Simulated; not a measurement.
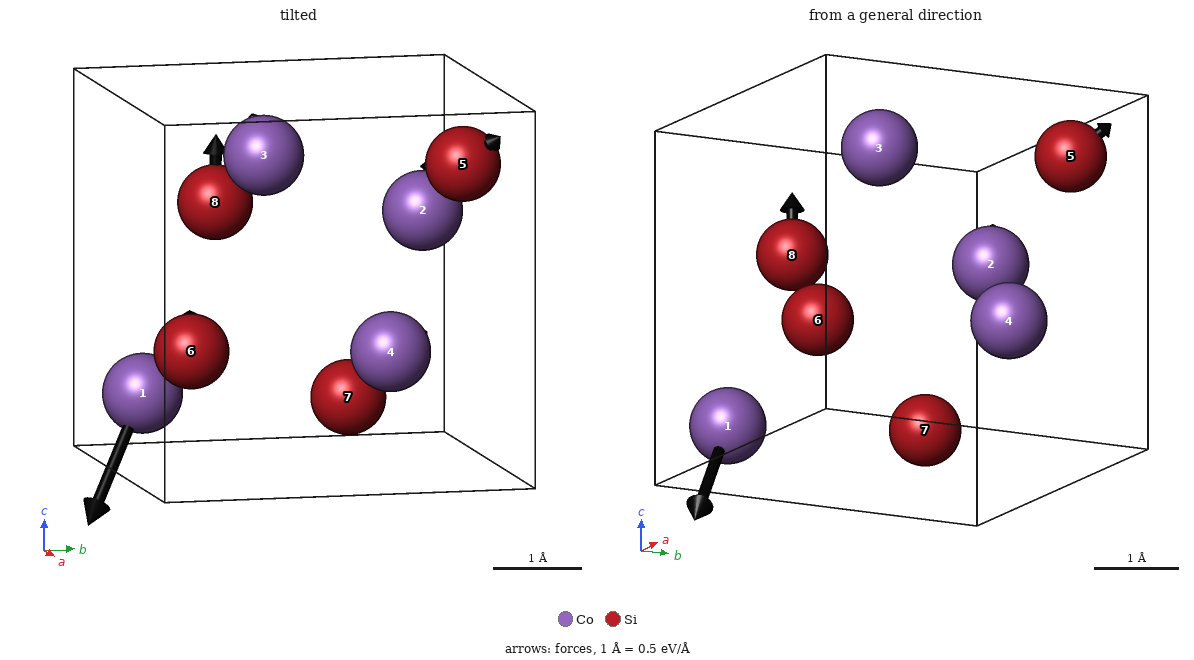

Figure: spheres-only view slightly off an axis and from a general direction. The wireframe shows the simulation cell. The arrows are the computed forces on the atoms.

System: CoSi. Level of theory and settings: DFT PBEsol, scalar-relativistic, plane waves, PAW, a kinetic-energy cutoff of 420 eV, k-points on a 10×10×10 grid, Gaussian smearing of 0.15 eV, no spin polarisation (a spin-restricted run, not always the ground state).

Judging by the arrows, is the geometry relaxed?

No. The atoms still feel forces of up to about 0.66 eV/Å, far above a usual threshold of 0.01 to 0.03 eV/Å.

Where is the maximum force, and how large is it?

Co1, about 0.66 eV/Å.

The model was built from a structure as deposited in the Crystallography Open Database. The cell was then strained or its atoms displaced on purpose. It went into a calculation with the program.

Cost: the PBEsol single point behind this (8 atoms in its input) took 34 s (wall time) on 2 threads of AMD EPYC 9R45 (Zen 5), with a peak memory of 1.6 GiB. The host was shared, and the program was a development build.
